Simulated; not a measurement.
## A series of single points on Gd

System: Gd (Im-3m, 1 atom in the cell).
Method: Kohn-Sham DFT of a periodic cell, r2SCAN, built-in PAW, spin-polarised.

The 6 runs differ only in the geometry, by an even scaling of the cell at fixed fractional positions. The structure derives from an entry of the Crystallography Open Database.

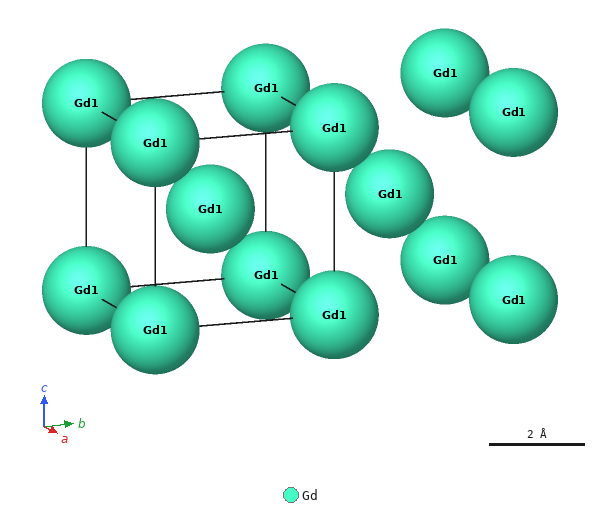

Figure 1. The structure of run 4 (spheres-only view of the cell 2 times as large as that of the calculation, set on its symmetry axes, repeated 1 × 2 × 1, seen slightly off an axis; atoms are numbered from 1 in the order of the input).

## Input of run 4
```yaml
crystal:
  lattice:
    - [-2.025, 2.025, 2.025]
    - [2.025, -2.025, 2.025]
    - [2.025, 2.025, -2.025]
  atoms:
    - { symbol: Gd, position: [0.0, 0.0, 0.0], spin: 7.0 }
hamiltonian:
  xc: r2scan
  pseudopotentials: { kind: paw }
magnetization:
  spin_polarized: true
kpoints:
  mp_grid: { grid: [9, 9, 9] }
scf:
  occupations: { method: fermi_dirac, width: 0.05 }
output:
  forces: true
  stress: true
  eigenvalues: true
```

Command:
```bash
dft run input.yaml --threads 2 --pin off --max-ram 5632MiB --backend cpu --events-out ev --progress --plain --runs-dir out
```

Run 2 differs from it as follows:
```diff
-    - [-2.025, 2.025, 2.025]
-    - [2.025, -2.025, 2.025]
-    - [2.025, 2.025, -2.025]
+    - [-1.9976317802, 1.9976317802, 1.9976317802]
+    - [1.9976317802, -1.9976317802, 1.9976317802]
+    - [1.9976317802, 1.9976317802, -1.9976317802]
```

## Results, with one run withheld

| run | volume per atom (Å³) | free energy per atom, from the lowest run given (meV) | pressure (GPa) |
| --- | --- | --- | --- |
| 1 | 31.222 | 18.54 | 2.70 |
| 2 | 31.886 | ? | ? |
| 3 | 32.551 | 3.13 | 1.06 |
| 4 | 33.215 | 0.22 | 0.36 |
| 5 | 33.879 | 0.00 | −0.22 |
| 6 | 35.208 | 5.73 | −1.18 |

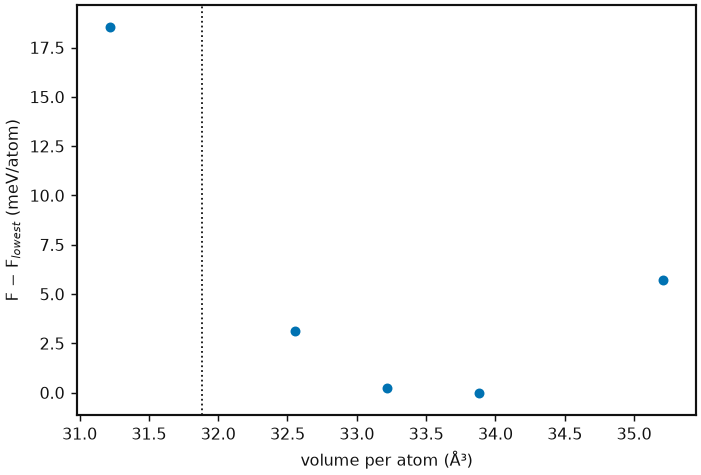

Figure 2. Free energy per atom of the runs given; the dotted line marks run 2.

Estimate the energy of run 2 from the others.

A cubic polynomial in V^(−2/3) (the Birch–Murnaghan form), fitted to the 5 runs given, misses them by at most 0.03 meV per atom. With x = V^(−2/3) − 0.09686 Å⁻², it reads F = 0.3492 + 1285 x + 7.6782e+05 x² + 1.2749e+07 x³ (meV per atom). At run 2 it gives 9.04 meV per atom, and the run itself gives 9.14. The slope of the fit gives a pressure −dF/dV of 1.84 GPa there, and the run prints 1.85 GPa. The fit has its minimum at 33.617 Å³ per atom, where V d²F/dV² gives 28.7 GPa: the bulk modulus at this level, since symmetry fixes the shape and the positions.

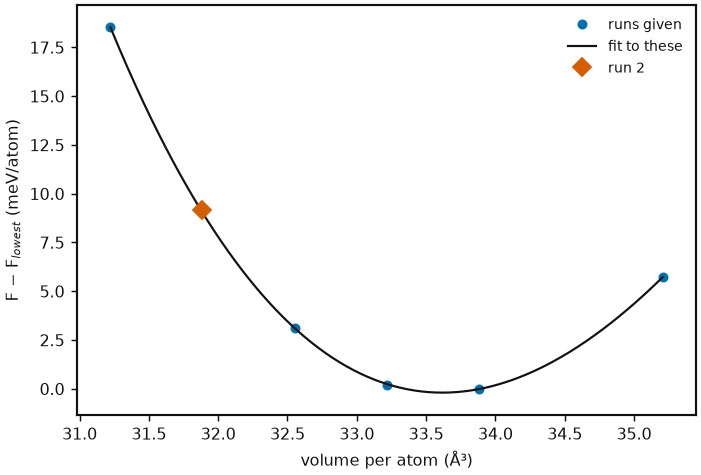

Figure 3. The fit and the withheld run.

## Output, shortened to warnings, some set-up lines, iterations and results (run 2)
```
Basis set: ecut = 500 eV, 791 PW (Γ), exchange–correlation on 108×108×108 points (64 copies of the dense FFT grid, shifted against one another)
Symmetry: 48 space group operations
k-points: 35 of 729
Initial density: superposition of atomic densities (chi_scale 0.1, normalization cell)
[...]
SCF iter   1: F=—  HF=-9345.371131 eV  |F-HF|=—  |Δ(HF+E_count)|=         —  Δρ=4.76e-2 (↑1.73e-2 ↓4.76e-2)  dr2=3.13e-1  dr2_τ=1.74e-2  dr2_m=2.91e-1  M=7.414 μB ∫|m|=7.414 …
SCF iter   2: F=—  HF=-9345.612688 eV  |F-HF|=—  |Δ(HF+E_count)|=   2.42e-1  Δρ=1.99e-2 (↑1.28e-2 ↓1.99e-2)  dr2=2.94e-1  dr2_τ=2.29e-3  dr2_m=7.04e-3  M=7.526 μB ∫|m|=7.526 …
SCF iter   3: F=—  HF=-9345.776647 eV  |F-HF|=—  |Δ(HF+E_count)|=   1.64e-1  Δρ=1.65e-2 (↑1.08e-2 ↓1.65e-2)  dr2=2.20e-1  dr2_τ=4.04e-4  dr2_m=3.56e-3  M=7.659 μB ∫|m|=7.659 …
SCF iter   4: F=—  HF=-9346.062725 eV  |F-HF|=—  |Δ(HF+E_count)|=   2.86e-1  Δρ=8.55e-3 (↑5.58e-3 ↓8.55e-3)  dr2=5.97e-3  dr2_τ=3.65e-4  dr2_m=1.27e-2  M=8.042 μB ∫|m|=8.042 …
SCF iter   5: F=—  HF=-9346.090006 eV  |F-HF|=—  |Δ(HF+E_count)|=   2.73e-2  Δρ=2.23e-3 (↑1.69e-3 ↓2.23e-3)  dr2=6.15e-3  dr2_τ=7.29e-5  dr2_m=2.94e-5  M=7.997 μB ∫|m|=7.997 …
[... 7 lines ...]
SCF iter  13: F=—  HF=-9346.090342 eV  |F-HF|=—  |Δ(HF+E_count)|=   6.14e-6  Δρ=9.99e-6 (↑9.99e-6 ↓6.15e-6)  dr2=3.32e-8  dr2_τ=1.09e-9  dr2_m=1.89e-9  M=7.979 μB ∫|m|=7.979 …
SCF iter  14: F=—  HF=-9346.090342 eV  |F-HF|=—  |Δ(HF+E_count)|=   6.55e-7  Δρ=2.18e-6 (↑2.18e-6 ↓1.22e-6)  dr2=1.27e-9  dr2_τ=7.41e-11  dr2_m=2.30e-10  M=7.979 μB …
SCF iter  15: F=—  HF=-9346.090342 eV  |F-HF|=—  |Δ(HF+E_count)|=   6.38e-9  Δρ=9.82e-7 (↑9.82e-7 ↓8.91e-7)  dr2=5.41e-10  dr2_τ=5.13e-11  dr2_m=3.28e-11  M=7.979 μB …
SCF iter  16: F=-9346.090342 eV  HF=-9346.090342 eV  |F-HF|=3.24e-9  |Δ(HF+E_count)|=   1.42e-8  Δρ=5.59e-7 (↑5.59e-7 ↓3.86e-7)  dr2=1.14e-10  dr2_τ=1.71e-11  dr2_m=1.14e-11  …
SCF 1 converged in 16 iterations: F = -9346.090342 eV  dr2 = 1.14e-10
this state was not tested for a lower state beside it, because the mixer in use, unlike msr1, does not test its closes by its own steps (another_mixer; see scf.mixing.algorithm and scf.lower_state_search)
SCF converged after 16 iterations
Magnetization: 7.9795 μB (12.9897 up, 5.0103 down)
Absolute magnetization: 7.9795 μB (∫|ρ↑−ρ↓|, with the PAW one-centre terms)
Spin contamination: 0.0079 ħ² per cell (⟨S²⟩ above its minimum at these occupations)
Per-site moments (μB) at R_I (Å): [(7.563240449224911, 1.4272498919747743)]
Free energy (F): -9346.090342 eV
Harris-Foulkes:  -9346.090342 eV  (|F-HF|=3.24e-9)
Internal energy: -9346.076412 eV  (E = F + TS)
E sigma→0 (E₀):  -9346.083377 eV
Entropy (-TS):   -0.013931 eV (-13.931 meV/atom)
Fermi energy:    12.778106 eV
--- Per-component energies (eV) ---
  E_band       = -36.215883
  E_kinetic    = 404.502830
  E_local      = -2070.752147  (includes V_loc(G=0)·N_el)
  E_nonlocal   = 283.485358
  E_hartree    = 854.456105
  E_xc         = -225.888594
  E_vxc        = -283.609733  (∫ρ·V_xc dr)
  E_paw        = -6467.354519  (= ΣΔE_a)
  E_vpaw       = -94.200240  (= ΣTr[D̂ρ^β])
  E_aug_tail   = 0.000000  (compensation charges beyond the density's cutoff)
  E_vtau       = 15.445363  (kinetic-family band-sum trace: ∫τ·v_τ [+ j·A + Jᵃ·Aᵃ] dr)
  E_ewald      = -2124.864769
  E_core_change = 0.339325  (= ΣΔE_core)
  E_smearing   = -0.013931  (= −TS)
  E_closure    = 0.000000  (closes the sum)
  Σ components = -9346.090342   (vs F -9346.090342, Δ=0.00e0)
--- Forces (eV/Å), atoms counted from 1 ---
  atom   1  Gd     0.00000000    -0.00000000     0.00000000
  max |Σ_I F_I| component: 1.40e-31 eV/Å
--- Stress (GPa, compression-positive) ---
        1.847169      -0.000000      -0.000000
       -0.000000       1.847169       0.000000
       -0.000000       0.000000       1.847169
  P = ⅓ Tr σ = 1.8472 GPa (18.472 kbar)
```

The program warns: no lower state was ruled out. Points of doubt noted for this run: state may lie high.

Cost: 6 timed runs behind this (r2SCAN single point) took 4.6 to 5.7 s of wall time each (median 5.5 s), on 2 threads of AMD EPYC 7R13 (Zen 3). The hosts were shared, and the program was a development build.
